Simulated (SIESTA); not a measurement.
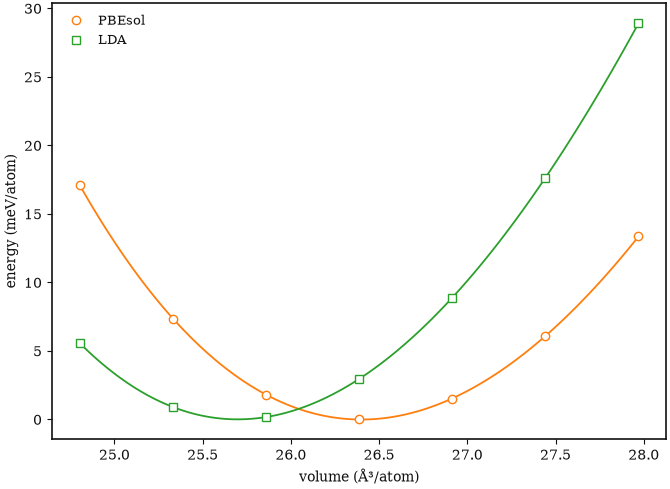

The picture above shows the energy against volume, with one curve for each functional, for MgTe (space group P6_3/mmc).

How it was computed, with SIESTA 5.4.2: DFT in numerical atomic orbitals with pseudopotentials, no spin polarisation; energies at scaled volumes of the given cell, shape and fractions fixed, counted from the fit's minimum, third-order Birch-Murnaghan fit. All runs: no spin polarisation.

k mesh 7×7×4; occupations Fermi–Dirac; smearing width 0.05 eV; potentials PseudoDojo 0.4 standard, converted to PSML, two zetas on semicore shells.

Order the curves by fitted equilibrium volume, smallest first.

LDA 25.698, PBEsol 26.399 Å³/atom.

Order the curves by fitted bulk modulus, smallest first.

PBEsol 50.8, LDA 53.7 GPa.

Limits of the calculation: mulliken charges of long orbitals; the atomic fractions, and in a volume scan the shape, are frozen while scaling, which makes layered, chain and framework solids too stiff.

Time and hardware: 16 timed runs behind this (inputs of 4 atoms) needed 34 s to 4.6 min of wall time each (median 39 s), on one thread of Intel Xeon 6975P-C (Granite Rapids). The hosts were shared with other jobs.
